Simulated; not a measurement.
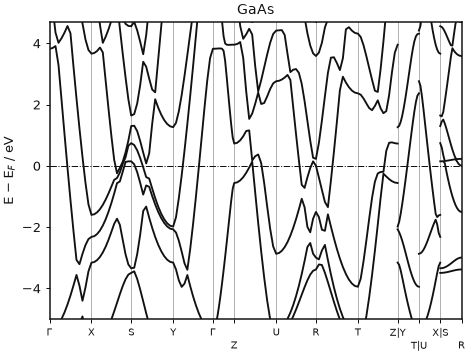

Band structure. Energies are counted from the Fermi level.

Calculation on GaAs, space group Pmm2, 2 atoms in the cell; a = 2.68 Å, b = 5.27 Å, c = 2.82 Å, α = 90.00°, β = 90.00°, γ = 90.00°.

Level of theory: LDA, built-in PAW, no spin polarisation, no spin-orbit coupling, 10×5×9 k mesh, 420 eV cutoff, Fermi-Dirac smearing of 0.05 eV.

Question: Is there a gap at the Fermi level?

Answer: A metal: bands cross the Fermi level along this path.

Question: Which levels at T lie nearest to the Fermi level?

Answer: At T the nearest levels lie 3.94 eV below and 2.37 eV above the Fermi level.

Spin-orbit coupling is left out, which matters for As. The PAW data sets were made with another functional. The k mesh is thin for a metal, so its Fermi level is uncertain. The cell is at −5 GPa in this functional. The usual form of GaAs is zincblende. Bands are joined in order of energy, so crossings between the computed points show as kinks or gaps. In reduced coordinates of the cell that was run, X is (−0.5, 0, 0), S is (−0.5, 0, −0.5), Y is (0, 0, −0.5), Z is (0, −0.5, 0), U is (−0.5, −0.5, 0), R is (−0.5, −0.5, −0.5) and T is (0, −0.5, −0.5).

Time and hardware: the LDA band structure behind this (2 atoms in its input) needed 5.7 s (wall time) on 2 threads of Intel Xeon Platinum 8488C (Sapphire Rapids), with a peak memory of 0.45 GiB. The host was shared, so the time is rough. The program was a development build.
